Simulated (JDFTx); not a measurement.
# A series of single points on Zr

System: Zr (2 atoms in the cell).
Method: Kohn-Sham DFT of a periodic cell, PBE, PseudoDojo-SR-PBE-0.5-standard, no spin polarisation (JDFTx 1.7.0 (patched build)).

The 7 runs differ only in the geometry, by an even scaling of the cell at fixed fractional positions. The structure derives from an entry of the Crystallography Open Database.

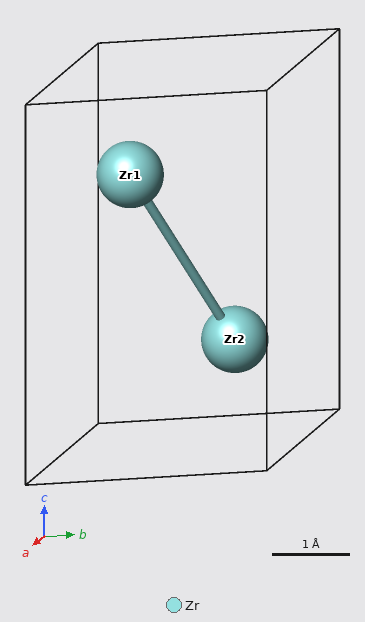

Figure 1. The structure of run 4 (ball-and-stick view of the cell of the calculation, seen slightly off an axis; atoms are numbered from 1 in the order of the input).

**Input of run 4**
```
lattice \
    6.1075948348    -3.0537974174     0.0000000000 \
    0.0000000000     5.2893322829     0.0000000000 \
    0.0000000000     0.0000000000     9.7264203634
coords-type Lattice
ion Zr     0.6666666667     0.3333333333     0.7500000000 1
ion Zr     0.3333333333     0.6666666667     0.2500000000 1

ion-species pseudo/Zr.upf
elec-cutoff 33 264
elec-ex-corr gga-PBE
kpoint-folding 9 9 5
elec-smearing Fermi 0.0018374661
elec-n-bands 18
electronic-SCF nIterations 100 energyDiffThreshold 1e-09
electronic-minimize nIterations 30 energyDiffThreshold 1e-7
forces-output-coords Cartesian

dump-name run.$VAR
dump End Ecomponents EigStats BandEigs Kpoints Forces Stress
```

Command:
```bash
jdftx -c 1 -i Zr.in -o Zr.out
```

Run 6 differs from it as follows:
```diff
-    6.1075948348    -3.0537974174     0.0000000000 \
-    0.0000000000     5.2893322829     0.0000000000 \
-    0.0000000000     0.0000000000     9.7264203634
+    6.1879671415    -3.0939835708     0.0000000000 \
+    0.0000000000     5.3589367423     0.0000000000 \
+    0.0000000000     0.0000000000     9.8544142568
```

**Results, with one run withheld**

| run | volume per atom (Å³) | free energy per atom, from the lowest run given (meV) | pressure (GPa) |
| --- | --- | --- | --- |
| 1 | 21.884 | 32.71 | 7.16 |
| 2 | 22.350 | 15.34 | 4.78 |
| 3 | 22.815 | 4.62 | 2.59 |
| 4 | 23.281 | 0.00 | 0.57 |
| 5 | 23.746 | 0.98 | −1.27 |
| 6 | 24.212 | ? | ? |
| 7 | 24.678 | 17.99 | −4.53 |

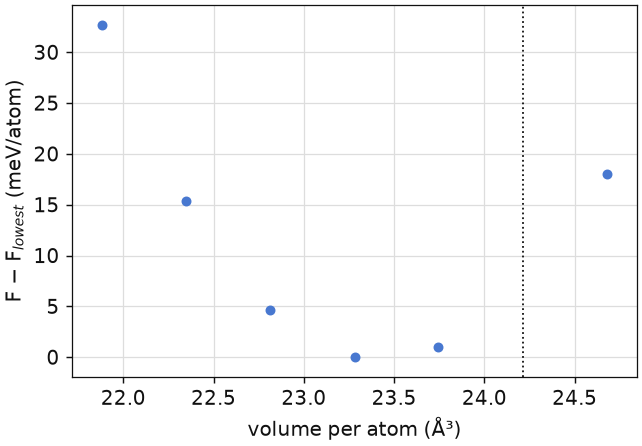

Figure 2. Free energy per atom of the runs given; the dotted line marks run 6.

What should run 6 give?

A cubic polynomial in V^(−2/3) (the Birch–Murnaghan form), fitted to the 6 runs given, misses them by at most 0.01 meV per atom. With x = V^(−2/3) − 0.12330 Å⁻², it reads F = 1.1288 + 2408.1 x + 1.0302e+06 x² − 3.1767e+06 x³ (meV per atom). At run 6 it gives 7.11 meV per atom, and the run itself gives 7.12. The slope of the fit gives a pressure −dF/dV of −2.95 GPa there, and the run prints −2.97 GPa. The fit has its minimum at 23.428 Å³ per atom, where V d²F/dV² gives 94.4 GPa. Cell shape and fractional positions are held, so this is the stiffness under even scaling; the relaxed bulk modulus wasn't computed.

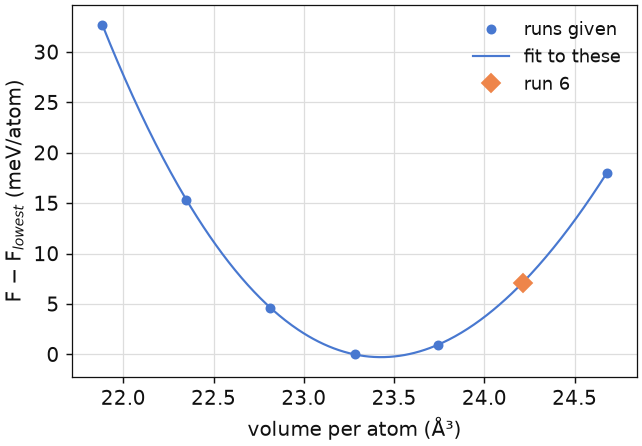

Figure 3. The fit and the withheld run.

**Some lines of the output (run 6)**
```
[...]
unit cell volume = 326.781
     Etot =      -94.7404906376389704
        F =      -94.7410518676072542
	HOMO-LUMO gap: +0.001949
	Optical gap  : +0.008899 at state 2 ( [ +0.000000 +0.000000 +0.400000 ] spin 0 )
```

Timing: 7 timed runs behind this (PBE equation of state; inputs of 2 atoms) took 63 s to 1.8 min of wall time each (median 67 s), on one thread of Arm Neoverse V1. The hosts were shared with other jobs, which can slow a run.
